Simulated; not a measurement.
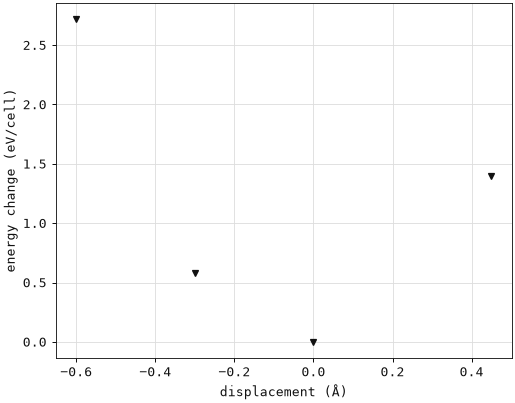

The plot gives the computed energy change against displacement for AlCo, space group Pm-3m (No. 221).

The given structure:
```
CELL_PARAMETERS angstrom
-2.82259 2.82259 2.82259
2.82259 -2.82259 2.82259
2.82259 2.82259 -2.82259
ATOMIC_POSITIONS crystal
Al 0.00000 0.50000 0.50000
Al 0.50000 0.00000 0.50000
Al 0.50000 0.50000 0.00000
Al 0.00000 0.00000 0.00000
Co 0.50000 0.50000 0.50000
Co 0.00000 0.00000 0.50000
Co 0.00000 0.50000 0.00000
Co 0.50000 0.00000 0.00000
```

How it was computed, with an electronic-structure code: one atom of a crystal moved along a line, all else fixed, by plane-wave density functional theory with PAW datasets, free energies less that of the undisturbed cell, pressure positive in compression; scalar-relativistic. Level: PBEsol, no spin polarisation.

```
       setting                                               value
   wave cutoff                                              420 eV
        k mesh                                            16×16×16
   occupations                                            Gaussian
smearing width                                             0.15 eV
       k shift                              (0, 0, 0) (mesh steps)
         start                                             relaxed
    moved atom                                                   5
     direction  (0.5774, -0.5774, -0.5774) (Cartesian unit vector)
```

From this curve and the settings, what does the calculation give for the force along the direction (sum over moved atoms) and pressure at the same points?

The force along the direction (sum over moved atoms) falls from 11.0 eV/Å at displacement −0.60 Å to −6.9 eV/Å at 0.45 Å, and changes sign near 0.00 Å. The pressure goes from 11.9 GPa at displacement −0.60 Å to 6.6 GPa at 0.45 Å, not monotonically, with a low of 0.0 GPa at 0.00 Å.

| displacement (Å) | force along the direction (sum over moved atoms) (eV/Å) | pressure (GPa) |
| --- | --- | --- |
| −0.60 | 11.0 | 11.9 |
| −0.30 | 4.1 | 2.9 |
| 0.00 | 0.0 | 0.0 |
| 0.45 | −6.9 | 6.6 |

Note: no spin polarisation, a magnetic state may lie lower.

Run times: 4 of the runs behind this (PBEsol single point; inputs of 8 atoms) took 22 s to 1.9 min of wall time each, on one thread of Intel Xeon 6975P-C (Granite Rapids). Launch command: `dft run input.yaml --threads 1 --pin off --max-ram 2560MiB --backend cpu --events-out ev --progress --plain --runs-dir out`. The hosts were shared with other jobs. The program was a development build.
